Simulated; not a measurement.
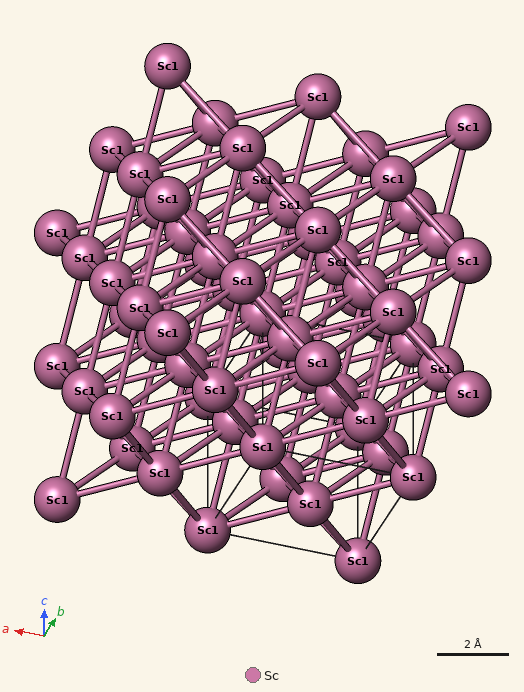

This is a symmetric starting cell of Sc. Style: ball-and-stick. Shown: the conventional cell (4 times the calculation's cell), repeated 2 × 2 × 2 with one cell outlined, from a free direction. Lengths and directions refer to the drawn axes.

All numbers below come from DFT PBE, scalar-relativistic, plane waves, PAW. Set-up: plane-wave cutoff 420 eV; k-point mesh 14 × 14 × 14; occupations gaussian; smearing width 0.1 eV; no spin polarisation.

Now this is done to it. The cell is strained by +2.3 % along c and +0.8 % across it (volume +4.0 %), the atoms keeping their fractional coordinates. No relaxation follows. The starting cell wasn't computed here and needn't be at equilibrium, so the pressure needn't be due to the change alone.

Input file:
```yaml
crystal:
  lattice:
    - [0.0, 2.288777525, 2.322835025]
    - [2.288777525, 0.0, 2.322835025]
    - [2.288777525, 2.288777525, 0.0]
  atoms:
    - { symbol: Sc, position: [0.0, 0.0, 0.0] }
basis:
  ecutwfc: 420
kpoints:
  mp_grid: { grid: [14, 14, 14] }
hamiltonian:
  xc: pbe
scf:
  occupations: { method: gaussian, width: 0.1 }
output:
  forces: true
  stress: true
  eigenvalues: true
```

Command:
```bash
dft run input.yaml --threads 1 --pin off --max-ram 1331MiB --backend cpu --events-out ev --progress --plain --runs-dir out
```

Q: Predict the response.

A: Some distances before and after: Sc–Sc 3.211 → 3.237 to 3.261 Å. The space group (tolerance 0.01 Å) goes from Fm-3m (No. 225) to I4/mmm (No. 139). The pressure is 0.7 GPa (not all of it need come from the change, since the unchanged cell can be under pressure at this level too). The principal stresses (compression positive) are 0.4 GPa along c and 0.8 GPa across it. All forces vanish by symmetry.

Drawn alike, the variant:

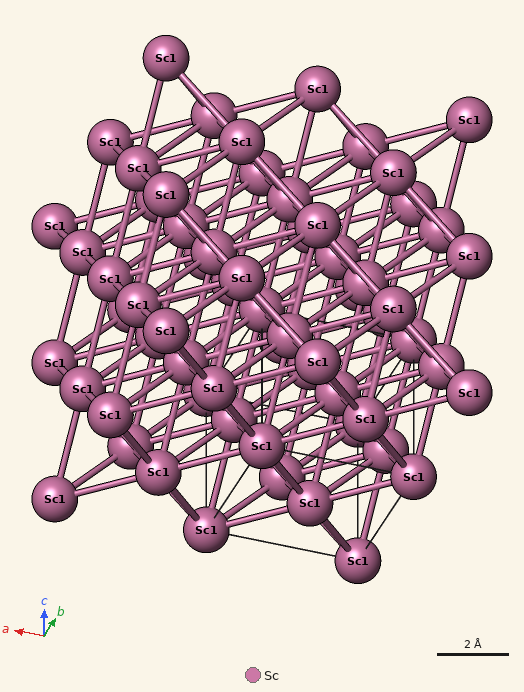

The PBE single point behind this took 6.9 s of wall time on one thread (processor not recorded). The program was a development build.
